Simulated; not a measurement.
**C$_{20}$H: single-point calculation (part 2 of 2)**

C$_{20}$H (slab, 42 atoms in the cell); DFT LDA, scalar-relativistic, plane waves, PAW, PAW set soft_1, no spin polarisation; cutoff 420 eV, 4×4×1 k-mesh, Gaussian smearing of 0.05 eV. The structure derives from an entry of the Crystallography Open Database.

**Output, continued**
```
--- Forces (eV/Å), atoms counted from 1 ---
  atom   1  C     -2.69505679     6.33473666     1.16494675
  atom   2  C     -2.69514810     6.33413546     1.16503027
  atom   3  C     -2.69521311     6.33488686     1.16496690
  atom   4  C     -2.69513357     6.33425786     1.16513736
  atom   5  C      2.69502970    -6.33473021     1.16499902
  atom   6  C      2.69514545    -6.33419285     1.16503200
  atom   7  C      2.69518948    -6.33489988     1.16493271
  atom   8  C      2.69512228    -6.33418323     1.16506529
  atom   9  C     -0.17597067     0.41406020    -1.17191090
  atom  10  C     -0.17616657     0.41410004    -1.17220201
  atom  11  C     -0.17592947     0.41369470    -1.17179405
  atom  12  C     -0.17619478     0.41393911    -1.17225346
  atom  13  C      0.17595144    -0.41373474    -1.17192959
  atom  14  C      0.17622782    -0.41404956    -1.17217775
  atom  15  C      0.17601805    -0.41375544    -1.17192550
  atom  16  C      0.17618444    -0.41410852    -1.17234737
  atom  17  C     -0.00751268    -0.00374537     0.00881575
  atom  18  C     -0.00773961    -0.00293990     0.00979452
  atom  19  C     -0.00775406    -0.00299186     0.00858187
  atom  20  C     -0.00795771    -0.00268185     0.00969413
  atom  21  C      0.00797203     0.00279286     0.00940949
  atom  22  C      0.00777947     0.00297917     0.00964291
  atom  23  C      0.00782064     0.00328828     0.00856282
  atom  24  C      0.00776581     0.00295314     0.00973338
  atom  25  C     -0.00310919     0.02322699    -0.00269351
  atom  26  C     -0.00240198     0.02327240    -0.00651117
  atom  27  C     -0.00145537     0.02058850    -0.00418761
  atom  28  C     -0.00230430     0.02304617    -0.00689027
  atom  29  C      0.00165848    -0.02040862    -0.00617865
  atom  30  C      0.00253499    -0.02391073    -0.00575494
  atom  31  C      0.00148263    -0.02089102    -0.00392859
  atom  32  C      0.00234856    -0.02345809    -0.00633626
  atom  33  C      0.00376092     0.00813028     0.00897308
  atom  34  C      0.00390297     0.00908859     0.00495851
  atom  35  C      0.00684143     0.00957414     0.00825062
  atom  36  C      0.00475361     0.01020891     0.00344628
  atom  37  C     -0.00677448    -0.01089516     0.00647484
  atom  38  C     -0.00481380    -0.01031970     0.00475375
  atom  39  C     -0.00324165    -0.00780320     0.00824639
  atom  40  C     -0.00452609    -0.00968909     0.00440160
  atom  41  H      0.21859893    -0.50908869    -0.01422743
  atom  42  H     -0.21770704     0.50964636    -0.01162878
  max |Σ_I F_I| component: 1.03e-3 eV/Å
--- Band table (eV; the first three rows and the last of 10) ---
  k-point 0: bands = ["-21.4718", "-21.1433", "-20.0788", "-19.9327", "-19.8116", "-19.6610", "-19.6013", "-19.3010", "-18.3453", "-18.2095", "-17.8836", "-17.7429", "-16.8394", "-16.6131", "-16.0311", "-16.0027", "-15.9115", "-15.8702", "-15.4554", "-15.4199", "-14.5268", "-14.5029", "-14.3070", "-14.2014", "-14.1163", "-14.0160", "-12.7164", "-12.6454", "-11.6415", "-11.5663", "-11.4106", "-11.3806", "-11.3720", "-11.3218", "-10.7035", "-10.6699", "-10.4900", "-10.2691", "-10.2466", "-9.8242", "-9.7623", "-9.1575", "-9.1555", "-8.9545", "-8.9042", "-8.8740", "-8.8180", "-8.5429", "-8.4236", "-8.3187", "-8.1911", "-8.0361", "-8.0246", "-7.8583", "-7.7937", "-7.6155", "-7.5119", "-7.3668", "-7.2398", "-7.1842", "-6.6347", "-6.6048", "-6.4250", "-5.7144", "-5.6639", "-5.5617", "-4.9918", "-4.9036", "-4.8922", "-4.8594", "-4.5040", "-4.3067", "-4.2211", "-4.0944", "-4.0933", "-3.8747", "-3.6990", "-3.6198", "-3.5265", "-2.9034", "-2.7454", "-2.6983", "-2.1939", "-2.0761", "-1.9817", "-1.7373", "-1.5396", "-1.4514", "-1.3847", "-1.0591", "-0.8345", "-0.5780", "-0.4073", "-0.2133", "0.6079", "1.1053", "1.2277", "1.7326", "1.8143", "2.2623", "2.4148", "2.7160", "2.8599", "3.3092", "3.5190", "3.5529", "3.9385", "4.0730", "4.1273", "4.4089", "4.5540", "4.5965", "4.7762", "4.8338", "4.9101", "5.1202", "5.3585", "5.3916", "5.4196", "5.4338", "5.7075", "5.7148", "5.8088"]
  k-point 1: bands = ["-21.3750", "-21.0599", "-20.6142", "-20.3964", "-19.5106", "-19.2231", "-19.1453", "-19.0580", "-18.7310", "-18.5458", "-17.3206", "-17.2421", "-17.0713", "-17.0581", "-16.6264", "-16.4483", "-16.1378", "-15.9791", "-15.4022", "-15.3978", "-14.3941", "-14.2953", "-13.8351", "-13.7667", "-13.5522", "-13.5498", "-12.8772", "-12.8032", "-12.2694", "-12.2354", "-11.3640", "-11.3064", "-11.2767", "-11.2632", "-10.6045", "-10.5690", "-10.4847", "-10.4591", "-10.3454", "-9.5539", "-9.5136", "-9.4290", "-9.4281", "-9.3361", "-9.3295", "-9.2123", "-8.5274", "-8.4624", "-8.4092", "-8.3604", "-7.8583", "-7.8391", "-7.8191", "-7.7748", "-7.7635", "-7.5472", "-7.5008", "-7.3956", "-7.1843", "-7.0448", "-6.6171", "-6.5802", "-6.0883", "-5.5896", "-5.5824", "-5.0370", "-5.0230", "-4.9680", "-4.9108", "-4.8408", "-4.8251", "-4.5796", "-4.3479", "-4.2234", "-4.1160", "-4.0814", "-3.8667", "-3.8292", "-3.6936", "-3.2691", "-3.1153", "-2.6091", "-2.5003", "-1.7483", "-1.6869", "-1.5734", "-1.5584", "-1.0366", "-1.0113", "-0.7616", "-0.6446", "-0.4228", "-0.0489", "0.0477", "0.6238", "0.6487", "1.0467", "1.1992", "1.5060", "2.5443", "2.5969", "2.7484", "2.8066", "3.0613", "3.3256", "3.4149", "3.5524", "3.6983", "4.1468", "4.2677", "4.4722", "4.5620", "4.7025", "4.8206", "4.9214", "4.9348", "5.0408", "5.3281", "5.5948", "5.6174", "5.6948", "5.7221", "5.9506"]
  k-point 2: bands = ["-21.0870", "-21.0863", "-20.8102", "-20.8095", "-19.2467", "-19.2457", "-18.9987", "-18.9978", "-18.0917", "-18.0916", "-18.0828", "-18.0827", "-16.6523", "-16.6509", "-16.5527", "-16.5515", "-16.1909", "-16.1907", "-16.0699", "-16.0698", "-13.4443", "-13.4429", "-13.4322", "-13.4309", "-13.0463", "-13.0457", "-13.0148", "-13.0142", "-12.6338", "-12.6336", "-12.5602", "-12.5601", "-10.5366", "-10.5363", "-10.4963", "-10.4960", "-10.1760", "-10.1745", "-10.1630", "-10.1615", "-9.9161", "-9.9154", "-9.5515", "-9.5512", "-9.5462", "-9.5459", "-8.1644", "-8.1636", "-8.0352", "-8.0351", "-7.9948", "-7.9947", "-7.9919", "-7.9917", "-7.5529", "-7.5529", "-7.5527", "-7.5527", "-7.1857", "-6.4155", "-6.4144", "-5.7391", "-5.7387", "-5.7364", "-5.7362", "-5.3946", "-5.3928", "-5.0277", "-5.0188", "-4.7535", "-4.7503", "-4.3950", "-4.3937", "-4.2828", "-4.2828", "-4.1190", "-4.1185", "-3.7962", "-3.7962", "-3.7895", "-3.7894", "-2.0783", "-2.0775", "-2.0525", "-2.0519", "-1.2076", "-1.2059", "-1.1768", "-1.1734", "-0.2601", "-0.2596", "0.1340", "0.1346", "0.7326", "0.7332", "0.7345", "0.7351", "1.0919", "1.0923", "1.4354", "1.4358", "2.7284", "3.1895", "3.2230", "3.4499", "3.8300", "3.9510", "4.0115", "4.0370", "4.0646", "4.0782", "4.1158", "4.1981", "4.3586", "4.7088", "4.9020", "5.3243", "5.3372", "5.3736", "5.4552", "5.9200", "6.0439", "6.0543"]
  k-point 9: bands = ["-21.0306", "-21.0304", "-20.8718", "-20.8716", "-19.1927", "-19.1925", "-19.0574", "-19.0572", "-18.2063", "-18.2062", "-17.9610", "-17.9610", "-16.6471", "-16.6468", "-16.5717", "-16.5713", "-16.1476", "-16.1475", "-16.0970", "-16.0969", "-13.4473", "-13.4470", "-13.4342", "-13.4339", "-13.0664", "-13.0663", "-12.9825", "-12.9823", "-12.6281", "-12.6281", "-12.5659", "-12.5659", "-10.5423", "-10.5422", "-10.4964", "-10.4963", "-10.1740", "-10.1738", "-10.1648", "-10.1643", "-9.5920", "-9.5918", "-9.5590", "-9.5589", "-9.5304", "-9.5303", "-8.5938", "-8.5937", "-8.0043", "-8.0040", "-8.0033", "-8.0029", "-7.6993", "-7.6990", "-7.5586", "-7.5586", "-7.5464", "-7.5464", "-7.1855", "-6.8350", "-6.8341", "-6.4841", "-6.4840", "-5.1261", "-5.1250", "-5.0748", "-5.0718", "-4.8982", "-4.8966", "-4.8179", "-4.8178", "-4.7385", "-4.7374", "-4.3992", "-4.3991", "-3.9903", "-3.9901", "-3.8791", "-3.8789", "-3.4919", "-3.4919", "-2.1983", "-2.1981", "-1.9417", "-1.9416", "-1.3197", "-1.3183", "-1.0807", "-1.0804", "-0.2518", "-0.2516", "0.2119", "0.2121", "0.4630", "0.4633", "0.8024", "0.8025", "1.4261", "1.4265", "1.5528", "1.5530", "2.8885", "3.5004", "3.5571", "3.6847", "3.7307", "4.0230", "4.1139", "4.1871", "4.2576", "4.3876", "4.4756", "4.5445", "4.6491", "4.7864", "4.9655", "5.1407", "5.3147", "5.3384", "5.4026", "5.4407", "5.4564", "6.0323"]
```

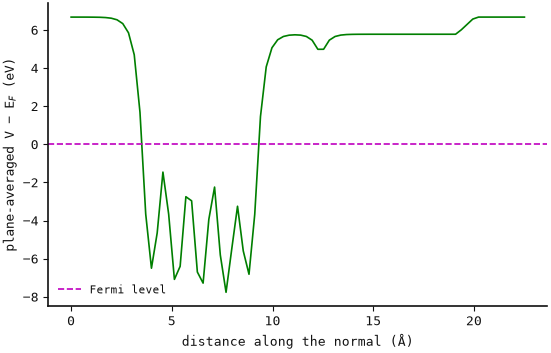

**Figure 1.** Plane average of the electrostatic potential energy of an electron across the cell, from the Fermi level. The vacuum level lies 5.78 eV above the Fermi level on the upper side and 6.68 eV on the lower.

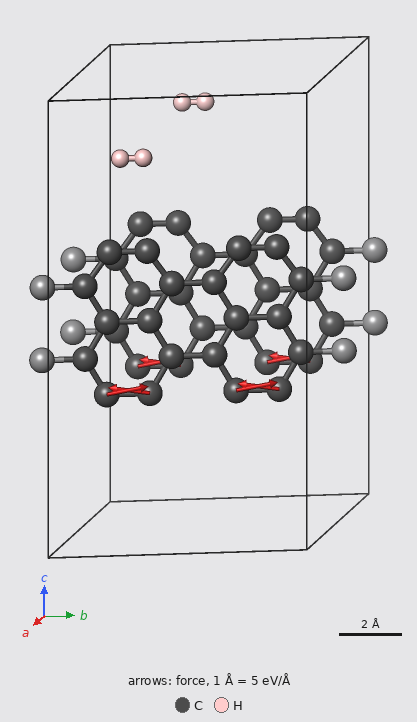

**Figure 2.** Forces on the atoms as red arrows (ball-and-stick view of the cell of the calculation, with the vacuum cut short, seen slightly off an axis; neighbours outside the cell are drawn fainter); the smallest are left out. The largest act on C1, C2, C3, C4, C5, C6 and 2 more (6.98 eV/Å). Atoms are counted from 1 in the order of the input and aren't labelled in the picture. The geometry is not a stationary point of this energy.

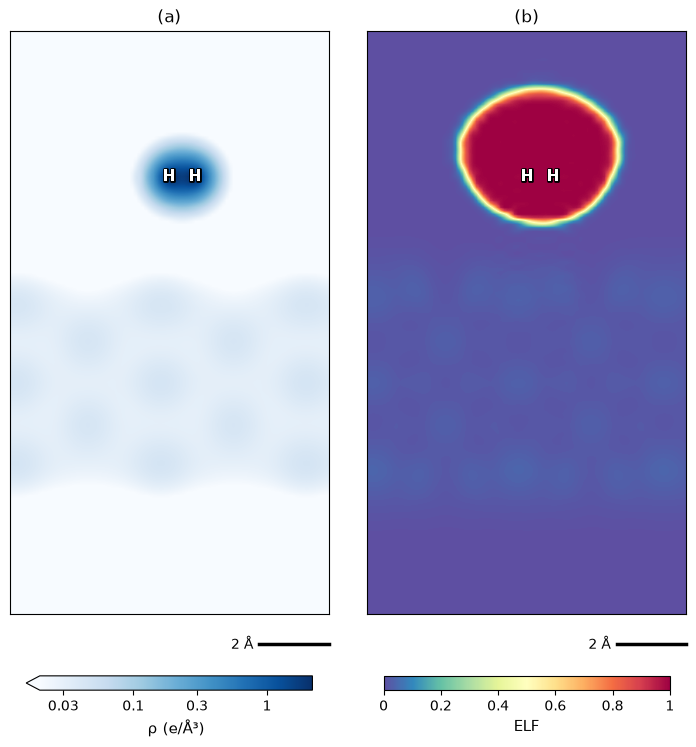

**Figure 3.** (a) valence pseudo-density; (b) ELF on the (100) plane of the calculation cell, a cut from vacuum to vacuum. Atoms in the plane: H. The density dies away to nearly zero in the vacuum. In a PAW calculation such maps are meaningful between the atoms, not at the nuclei.

**Summary**

| quantity | value |
| --- | --- |
| outcome | converged |
| electrons treated | 162 |
| free energy | −9708.7843 eV |
| work function, top face | 5.78 eV |
| work function, bottom face | 6.68 eV |
| Fermi energy | −2.708 eV |
| gap on the k-point mesh | none (metallic) |
| work function (upper face) | 5.78 eV |
| largest force (length of the vector) | 6.982 eV/Å |
| hardware | 4 threads of Arm Neoverse N1, 98 GiB of memory available, shared host |
| wall time | 1.9 min (CPU time 7.4 min) |
| peak memory | 3.3 GiB |

**Notes**

The program warns: the PAW datasets were made with another functional; the exchange-correlation potential is rough where the density is thin.
